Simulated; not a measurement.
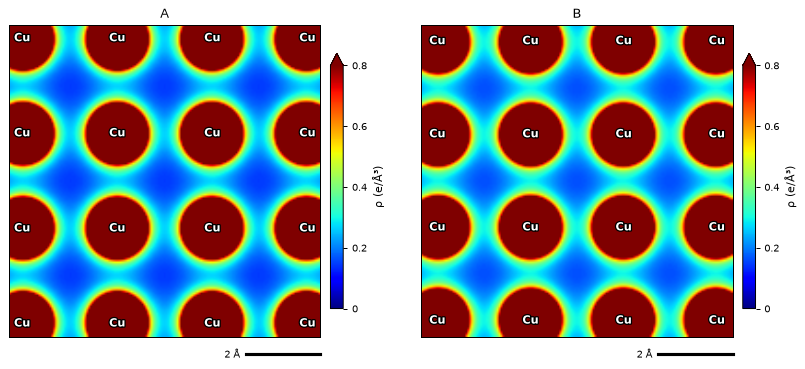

Cu. The valence pseudo-density of two cells that differ in size, on the (110) plane of each (indices in the axes of the calculation cell), at one length scale and on one colour scale: A has 11.8 Å³ an atom and B 11.1.

All numbers below come from DFT, PBE, PAW with the program's default frozen-core files, scalar-relativistic.

Core electrons are frozen (PAW), and the valence fields are smoothed inside the atomic spheres.

> What does the compression do to the bonding and the properties?

From the larger cell to the smaller, the shortest Cu–Cu contact goes from 2.56 to 2.50 Å, and the density at its midpoint from 0.27 to 0.29 e/Å³; the pressure goes from 1.7 to 13 GPa.

Cost: of two timed runs behind this, the shorter took 3.2 s of wall time and the longer 13 s, on one thread of Arm Neoverse V2 or Intel Xeon Platinum 8259CL (Skylake/Cascade Lake). The hosts were shared with other jobs. The program was a development build.
